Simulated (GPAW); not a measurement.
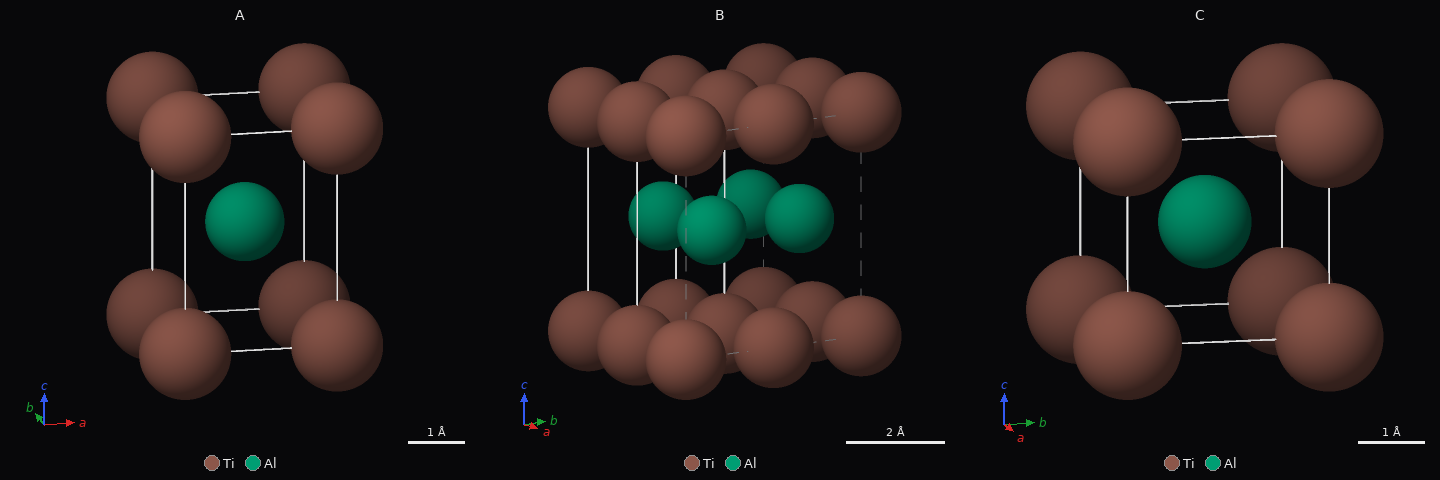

Three structures of TiAl, each relaxed (cell and atoms) at zero pressure; conventional cells in solid outline, small ones repeated, each panel with its own scale. Alike in all runs: GPAW 26.7.0; functional PBEsol; potentials PAW data sets generated in the run's folder for this functional; cutoff 600 eV; occupations fermi-dirac, width 0.05 eV; no spin polarisation; no spin-orbit coupling.

### Give the type and space group of each panel.

A: CuAu (L1₀) type, P4/mmm; B: 2 atoms a cell on a primitive hexagonal lattice, P-6m2; C: caesium chloride (CsCl, B2) type, Pm-3m.

### Rank them by energy, lowest first.

A, then C (+140 meV/atom) and B (+155 meV/atom), static energies at zero smearing.

### Collect the results in a table.

| panel | space group | E − E(lowest) (meV/atom) | volume (Å³/atom) |
| --- | --- | --- | --- |
| A | P4/mmm | 0 | 15.8 |
| C | Pm-3m | 140 | 15.7 |
| B | P-6m2 | 155 | 16.2 |

The starts are database entries or structure types tried for this composition, and the most stable form need not be among them.

Caveat: the grids may change between steps.

Time and hardware: 3 timed runs behind this (PBEsol cell relaxation; inputs of 2 atoms) took 38 to 77 s of wall time each, on one thread of Arm Neoverse V2 or Intel Xeon Platinum 8259CL (Skylake/Cascade Lake). The hosts were shared with other jobs, which can slow a run.
